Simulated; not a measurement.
# Band-structure calculation of KBr

KBr (2 atoms in the cell), computed with DFT, PBE, plane waves, PAW, no spin polarisation.

The structure derives from an entry of the Crystallography Open Database. The geometry comes from this level: r2SCAN (a point of a series of strains). It belongs to a series of runs on one base structure; here: hydrostatic strain -1.6%. Figures and captions count atoms from 1; the log counts them from 0 in places.

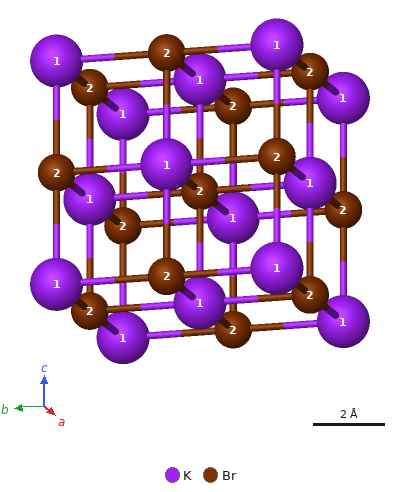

*The input geometry (ball-and-stick view of the cell 4 times as large as that of the calculation, set on its symmetry axes, seen at an oblique angle; atoms are numbered from 1 in the order of the input).*

Near neighbours in the crystal (not all of them lie inside the picture): K has 6 Br at 3.25 Å; Br has 6 K at 3.25 Å.

Summary

- outcome: converged
- space group (tolerance 0.01 Å): Fm-3m (225)
- electrons treated: 16
- free energy: −4324.4734 eV
- Fermi energy: 3.688 eV
- gap on the k-point mesh: 4.56 eV
- pressure: 1.59 GPa
- largest force (length of the vector): under 0.001 eV/Å
- hardware: 4 threads of Arm Neoverse N1, 16 GiB of memory available, shared host
- wall time: 0.79 s (CPU time 2.4 s)
- peak memory: 0.3 GiB

Input
```yaml
crystal:
  lattice:
    - [0.0, 3.24926942, 3.24926942]
    - [3.24926942, 0.0, 3.24926942]
    - [3.24926942, 3.24926942, 0.0]
  atoms:
    - { symbol: K, position: [0.0, 0.0, 0.0] }
    - { symbol: Br, position: [0.5, 0.5, 0.5] }
kpoints:
  mp_grid: { grid: [6, 6, 6] }
  band_path:
    path:
      - [0.0, 0.0, 0.0]
      - [0.5, 0.0, 0.5]
      - [0.625, 0.25, 0.625]
      - [0.375, 0.375, 0.75]
      - [0.5, 0.5, 0.5]
      - [0.5, 0.25, 0.75]
    npoints: 1
hamiltonian:
  xc: pbe
scf:
  occupations: { method: fermi_dirac, width: 0.02 }
  n_extra_bands: 4
output:
  forces: true
  stress: true
  eigenvalues: true
```

Command:
```bash
dft run input.yaml --threads 4 --pin off --max-ram 3686MiB --backend cpu --events-out ev --progress --plain --runs-dir out
```

Log
```
scf.n_extra_bands = 4 over 8 filled bands (N_el = 16.0): the run solves 12 bands
Engine: dft, aarch64-unknown-linux-gnu
Pseudopotentials: kind: paw
Pseudopotential: K, paw, valence charge 9, recommended cutoff 420 eV (normal), K.paw
Pseudopotential: Br, paw, valence charge 7, recommended cutoff 420 eV (normal), Br.paw
Functional definition: PBE
  parameter kappa = 0.804
  parameter beta = 0.06672455060314922
  exchange = pbe_x(kappa = kappa, mu = beta*pi^2/3)
  correlation = pbe_c(beta = beta)
Crystal: 2 atoms, lattice volume = 68.610 Å³
Basis set: ecut = 420 eV, 1363 PW (Γ), exchange–correlation on 64×64×64 points (8 copies of the dense FFT grid, shifted against one another)
Bands: 12, of which v1, the nominal top of the filled ones, is band 8 counted from 1 (7 counted from 0)
Symmetry: 48 space group operations
Space group: Fm-3m (ITA 225), of the structure as read, at distance tolerance 4.1e-5 Å
k-points: 16 of 216
Non-local potential: K, projectors of the file, l = 0: 3, l = 1: 2, l = 2: 2
Non-local potential: Br, projectors of the file, l = 0: 2, l = 1: 2, l = 2: 2
PAW form: soft (Blöchl's): semilocal exchange-correlation on the pseudo side does not see the compensation charge
PAW one-centre angular grid: K, 110 points (default); XC on 64 Gauss nodes
PAW one-centre angular grid: Br, 110 points (default); XC on 64 Gauss nodes
Initial density: superposition of atomic densities (neutral atoms: chi_scale 0, normalization atom), corrected by the library's trained network
Initial wavefunctions: pseudopotential atomic-orbital guess
Functional: x = pbe(κ = 0.804, μ = 0.2195149727645171), c = pbe(β = 0.06672455060314922)
SCF iter   1: F=—  HF=-4324.473587 eV  |F-HF|=—  |Δ(HF+E_count)|=         —  Δρ=1.61e-4  dr2=1.12e-5  ethr=1.77e-3  ⟨swp⟩=7.0  Hψ=1348  notcnv=0
preconditioner: auto → none  [insulator: Δε(μ)=4.554 eV  Ē_g=14.866 eV  σ=0.020 eV  W_gap=1.00  n_scr=14 (ndim 8)  ℏωp=16.8 eV  f_vac=0.049  D(μ)=0.00/eV (n_scr^D=0)  ε∞_Penn≈2.3]
SCF iter   2: F=—  HF=-4324.473430 eV  |F-HF|=—  |Δ(HF+E_count)|=   1.57e-4  Δρ=2.06e-4  dr2=5.11e-5  ethr=6.98e-8  ⟨swp⟩=3.4  Hψ=613  notcnv=0
SCF iter   3: F=—  HF=-4324.473420 eV  |F-HF|=—  |Δ(HF+E_count)|=   9.17e-6  Δρ=5.87e-5  dr2=2.21e-6  ethr=6.98e-8  ⟨swp⟩=2.0  Hψ=304  notcnv=0
SCF iter   4: F=—  HF=-4324.473425 eV  |F-HF|=—  |Δ(HF+E_count)|=   4.94e-6  Δρ=2.80e-5  dr2=6.79e-7  ethr=1.38e-8  ⟨swp⟩=2.0  Hψ=304  notcnv=0
SCF iter   5: F=—  HF=-4324.473426 eV  |F-HF|=—  |Δ(HF+E_count)|=   3.10e-7  Δρ=1.22e-5  dr2=1.55e-7  ethr=4.24e-9  ⟨swp⟩=2.0  Hψ=240  notcnv=0
SCF iter   6: F=-4324.473426 eV  HF=-4324.473426 eV  |F-HF|=1.08e-8  |Δ(HF+E_count)|=   5.22e-9  Δρ=3.57e-6  dr2=1.47e-8  ethr=6.25e-10  ⟨swp⟩=5.5  Hψ=910  notcnv=0
SCF 1 converged in 6 iterations: F = -4324.473426 eV  dr2 = 1.47e-8
  greatest PAW one-centre occupation: 0.987 electrons in one spin orbital (limit 2), on the K atom at site 0 (counted from 0), in its partial waves of l = 0
```

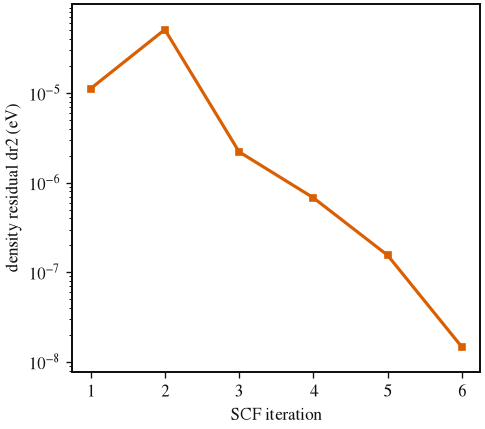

*Convergence of the self-consistent field: density residual dr2 against the SCF iteration.*

The residual comes down, with one marked jump up, by a factor of about 5, at step 2.

```
NSCF: frozen V_eff on 6 k-points
SCF converged after 6 iterations
Free energy (F): -4324.473426 eV
Harris-Foulkes:  -4324.473426 eV  (|F-HF|=1.08e-8)
Internal energy: -4324.473426 eV  (E = F + TS)
E sigma→0 (E₀):  -4324.473426 eV
Fermi energy:    3.687875 eV
--- Per-component energies (eV) ---
  E_band       = -127.940056
  E_kinetic    = 389.061739
  E_local      = -819.890525  (includes V_loc(G=0)·N_el)
  E_nonlocal   = 82.966878
  E_hartree    = 265.148872
  E_xc         = -400.871663
  E_vxc        = -269.976707  (∫ρ·V_xc dr)
  E_paw        = -3028.412763  (= ΣΔE_a)
  E_vpaw       = -40.397745  (= ΣTr[D̂ρ^β])
  E_aug_tail   = -0.000003  (compensation charges beyond the density's cutoff)
  E_ewald      = -812.475960
  E_smearing   = -0.000000  (= −TS)
  E_closure    = 0.000000  (closes the sum)
  Σ components = -4324.473426   (vs F -4324.473426, Δ=0.00e0)
--- Forces (eV/Å), atoms counted from 1 ---
  atom   1  K     -0.00000000     0.00000000    -0.00000000
  atom   2  Br     0.00000000    -0.00000000    -0.00000000
  max |Σ_I F_I| component: 1.86e-29 eV/Å
--- Stress (GPa, compression-positive) ---
        1.587087      -0.000000      -0.000000
       -0.000000       1.587087      -0.000000
        0.000000      -0.000000       1.587087
  P = ⅓ Tr σ = 1.5871 GPa (15.871 kbar)
--- Band table (eV; the first three rows and the last of 16) ---
  k-point 0: bands = ["-26.2860", "-10.9572", "-9.7676", "-9.7676", "-9.7676", "1.3941", "1.3941", "1.3941", "5.9583", "9.0043", "9.0043", "9.0043"]
  k-point 1: bands = ["-26.2842", "-11.0120", "-9.7691", "-9.7691", "-9.6925", "0.9980", "1.2942", "1.2942", "6.6431", "8.8755", "9.3425", "9.3425"]
  k-point 2: bands = ["-26.2806", "-11.1066", "-9.7722", "-9.7722", "-9.5563", "0.3800", "1.1078", "1.1078", "7.7313", "9.2257", "10.2466", "10.2466"]
  k-point 15: bands = ["-26.2767", "-10.9278", "-9.8607", "-9.8275", "-9.6971", "0.6430", "0.8757", "0.9170", "7.9837", "9.5097", "9.8051", "10.8026"]
```

File bands.tsv
```
# k_distance	band_0	band_1	band_2	band_3	band_4	band_5	band_6	band_7	band_8	band_9	band_10	band_11
# fermi_ev = 3.687875
# lock_threshold_ev = 1e-6
# [0, 0, 0] at k_distance = 0.000000
# [0.5, 0, 0.5] at k_distance = 0.966861
# [0.625, 0.25, 0.625] at k_distance = 1.308698
# [0.375, 0.375, 0.75] at k_distance = 1.900777
# [0.5, 0.5, 0.5] at k_distance = 2.492857
# [0.5, 0.25, 0.75] at k_distance = 3.176531
# levels_relative_to = fermi_ev
# free_energy_ev = -4324.473426
# largest_residual_norms_ev = 3.342e-4 9.285e-4 4.046e-4 5.079e-4 6.329e-4 1.935e-3 1.427e-3 2.000e-3 1.448e-3 7.996e-4 8.288e-4 2.058e-3
0.000000	-29.973922	-14.645042	-13.455445	-13.455445	-13.455445	-2.293786	-2.293786	-2.293786	2.270377	5.316427	5.316427	5.316427
0.966861	-29.964598	-14.534511	-13.565353	-13.498900	-13.498900	-3.154641	-2.595202	-2.595202	3.516116	5.081489	7.132289	7.473105
1.308698	-29.964720	-14.644461	-13.546216	-13.484942	-13.375903	-3.032551	-2.984756	-2.652835	4.299122	6.078597	6.310007	7.041113
1.900777	-29.964720	-14.644461	-13.546216	-13.484942	-13.375903	-3.032551	-2.984756	-2.652835	4.299122	6.078597	6.310007	7.041113
2.492857	-29.966695	-14.836300	-13.461595	-13.461595	-13.181013	-3.566517	-2.667491	-2.667491	4.394133	6.110680	7.564920	7.564920
3.176531	-29.964520	-14.639670	-13.531964	-13.531964	-13.349833	-2.918436	-2.918436	-2.880903	5.140943	5.140943	6.146024	6.892531
```

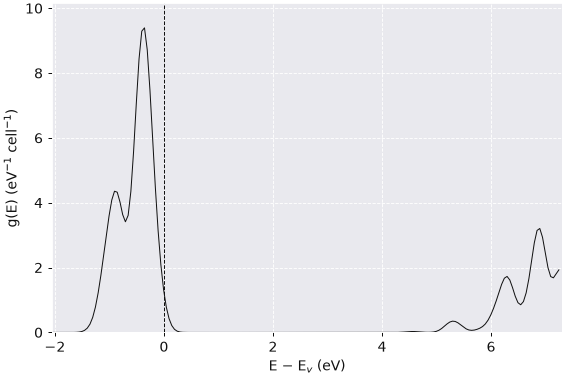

*Density of states (the curve is built from the levels of the k mesh with Gaussians 0.3 eV wide, which also blur the band edges), with energies from the valence-band top.*

There is a gap of 4.56 eV on the k-point mesh. Small ripples come from the finite k-point mesh.
